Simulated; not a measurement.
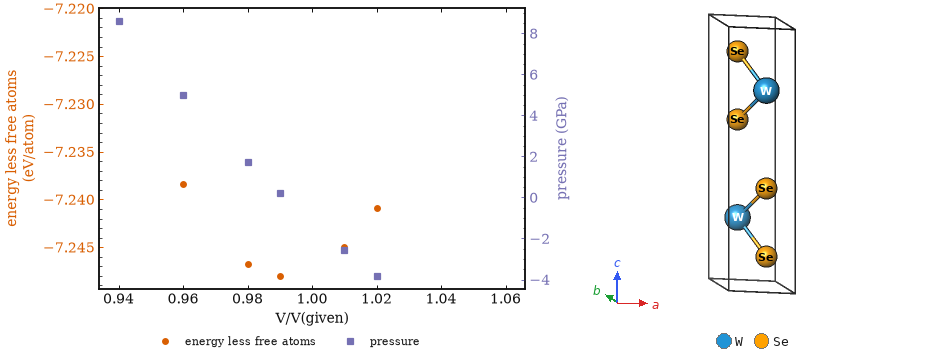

Plotted: energy less free atoms and pressure against V/V(given) for WSe₂, space group P6_3/mmc (No. 194). The conventional cell is drawn beside the plot.

Starting cell:
```xyz
6
Lattice="3.2900 0.0000 0.0000 -1.6450 2.8492 0.0000 0.0000 0.0000 12.9700" Properties=species:S:1:pos:R:3 pbc="T T T"
W     0.0000    1.8995    3.2425
W     1.6450    0.9497    9.7275
Se    0.0000    1.8995    8.0544
Se    1.6450    0.9497    1.5694
Se    0.0000    1.8995   11.4006
Se    1.6450    0.9497    4.9156
```

How it was computed, with an electronic-structure code: periodic Kohn-Sham DFT of a crystal at fixed atoms, scaled to the stated factor times the given cell; pressure positive in compression, energy less spherical unpolarised free atoms. Level: PBEsol.

```tsv
setting	value
method	all-electron LAPW
relativity	scalar
k mesh	11×11×3
occupations	Fermi–Dirac
smearing width	0.08 eV
basis error target	0.5 (meV/atom)
nucleus	Gaussian
```

V(given) is 20.26 Å³/atom.

The points at V/V(given) 1.04 and 1.06 are left out of the plot. What values does the calculation give there?

```csv
V/V(given),energy less free atoms (eV/atom),pressure (GPa)
1.04,-7.2282,-6.2
1.06,-7.2099,-8.3
```

Note: no spin-orbit coupling on heavy atoms; the atomic fractions, and in a volume scan the shape, are frozen while scaling, which makes layered, chain and framework solids too stiff.

Run times: 8 timed runs behind this (inputs of 6 atoms) took 77 to 85 s of wall time each (median 81 s), on 2 threads of Intel Xeon Platinum 8488C (Sapphire Rapids). Launch command: `dft run input.yaml --threads 2 --pin off --max-ram 8192MiB --backend cpu --events-out ev --progress --plain --runs-dir out`. The hosts were shared with other jobs. The program was a development build.
